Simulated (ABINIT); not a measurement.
## AlN: rpa calculation (part 5 of 5)

Continued. System: AlN (P6₃mc, 4 atoms in the cell). Method: Kohn-Sham DFT of a periodic cell, LDA, PseudoDojo NC SR LDA v0.4.1 standard, RPA, no spin polarisation (ABINIT 10.8.3); cutoff 979.61 eV, 6×6×3 k-mesh, fixed occupations. The structure derives from an entry of the Crystallography Open Database.

Geometry of the input (Å; fractional positions):
```
3.1130  0.0000  0.0000
-1.5565  2.6959  0.0000
0.0000  0.0000  4.9810
Al 0.6667  0.3333  0.5000
Al 0.3333  0.6667  0.0000
N  0.6667  0.3333  0.8800
N  0.3333  0.6667  0.3800
```

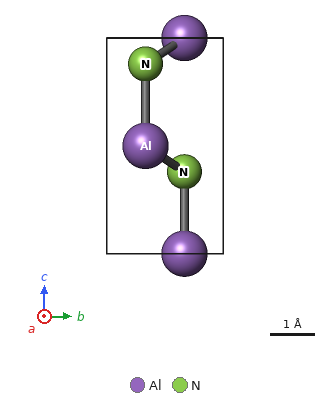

Figure 1. The structure as given in the input (ball-and-stick view of the cell of the calculation, along the a axis).

Log, continued
```
--------------------------------------------------------------------------------
  Average fulfillment of the sum rule on Im[epsilon] for q-point   10 :     89.98  [%]

--------------------------------------------------------------------------------
  q-point number 11        q = ( 0.500000, 0.000000, 0.333333) [r.l.u.]
--------------------------------------------------------------------------------
  Average fulfillment of the sum rule on Im[epsilon] for q-point   11 :     89.26  [%]

--------------------------------------------------------------------------------
  q-point number 12        q = ( 0.166667, 0.166667, 0.333333) [r.l.u.]
--------------------------------------------------------------------------------
  Average fulfillment of the sum rule on Im[epsilon] for q-point   12 :     90.40  [%]

--------------------------------------------------------------------------------
  q-point number 13        q = ( 0.333333, 0.166667, 0.333333) [r.l.u.]
--------------------------------------------------------------------------------
  Average fulfillment of the sum rule on Im[epsilon] for q-point   13 :     89.33  [%]

--------------------------------------------------------------------------------
  q-point number 14        q = ( 0.333333, 0.333333, 0.333333) [r.l.u.]
--------------------------------------------------------------------------------
  Average fulfillment of the sum rule on Im[epsilon] for q-point   14 :     89.11  [%]

== END DATASET(S) ==============================================================
================================================================================

 -outvars: echo values of variables after computation  --------
            acell      1.0000000000E+00  1.0000000000E+00  1.0000000000E+00 Bohr
           etotal1    -2.5686082961E+01
           etotal3     0.0000000000E+00
           etotal4     0.0000000000E+00
           etotal5     0.0000000000E+00
            fcart1    -0.0000000000E+00 -0.0000000000E+00 -2.2169014838E-03
                      -0.0000000000E+00 -0.0000000000E+00 -2.2169014838E-03
                      -5.7215165802E-30 -3.3033191377E-30  2.2169014838E-03
                       5.7215165802E-30  3.3033191377E-30  2.2169014838E-03
            fcart3     0.0000000000E+00  0.0000000000E+00  0.0000000000E+00
                       0.0000000000E+00  0.0000000000E+00  0.0000000000E+00
                       0.0000000000E+00  0.0000000000E+00  0.0000000000E+00
                       0.0000000000E+00  0.0000000000E+00  0.0000000000E+00
            fcart4     0.0000000000E+00  0.0000000000E+00  0.0000000000E+00
                       0.0000000000E+00  0.0000000000E+00  0.0000000000E+00
                       0.0000000000E+00  0.0000000000E+00  0.0000000000E+00
                       0.0000000000E+00  0.0000000000E+00  0.0000000000E+00
            fcart5     0.0000000000E+00  0.0000000000E+00  0.0000000000E+00
                       0.0000000000E+00  0.0000000000E+00  0.0000000000E+00
                       0.0000000000E+00  0.0000000000E+00  0.0000000000E+00
                       0.0000000000E+00  0.0000000000E+00  0.0000000000E+00
            rprim      5.8827174260E+00  0.0000000000E+00  0.0000000000E+00
                      -2.9413587130E+00  5.0945827342E+00  0.0000000000E+00
                       0.0000000000E+00  0.0000000000E+00  9.4127258268E+00
           strten1     2.3450265004E-04  2.3450265004E-04  1.7416228275E-04
                       0.0000000000E+00  0.0000000000E+00  0.0000000000E+00
           strten3     0.0000000000E+00  0.0000000000E+00  0.0000000000E+00
                       0.0000000000E+00  0.0000000000E+00  0.0000000000E+00
           strten4     0.0000000000E+00  0.0000000000E+00  0.0000000000E+00
                       0.0000000000E+00  0.0000000000E+00  0.0000000000E+00
           strten5     0.0000000000E+00  0.0000000000E+00  0.0000000000E+00
                       0.0000000000E+00  0.0000000000E+00  0.0000000000E+00
           xangst      1.5564999990E+00  8.9864569339E-01  2.4904999983E+00
                      -1.8435089672E-17  1.7972913868E+00  0.0000000000E+00
                       1.5564999990E+00  8.9864569339E-01  4.3832799970E+00
                      -1.8435089672E-17  1.7972913868E+00  1.8927799987E+00
             xred      6.6666666667E-01  3.3333333333E-01  5.0000000000E-01
                       3.3333333333E-01  6.6666666667E-01  0.0000000000E+00
                       6.6666666667E-01  3.3333333333E-01  8.8000000000E-01
                       3.3333333333E-01  6.6666666667E-01  3.8000000000E-01
 Calculation completed.
```

Key numbers

| quantity | value |
| --- | --- |
| outcome | converged |
| space group (tolerance 0.01 Å) | P6₃mc (186) |
| electrons treated | 16 |
| gap on the k-point mesh | 4.25 eV |
| wall time | 13 min (CPU time 51 min) |
| peak memory | 0.96 GiB |

Further notes kept with the run: Slow version without MPI-IO support. Processors send data to master. Points of doubt noted for this run: bands and screening cutoff small; cutoff too low for stress; k mesh coarse for many body; rpa lacks q0 head.

Hardware: 4 MPI ranks of Arm Neoverse V1. The host was shared with other jobs.
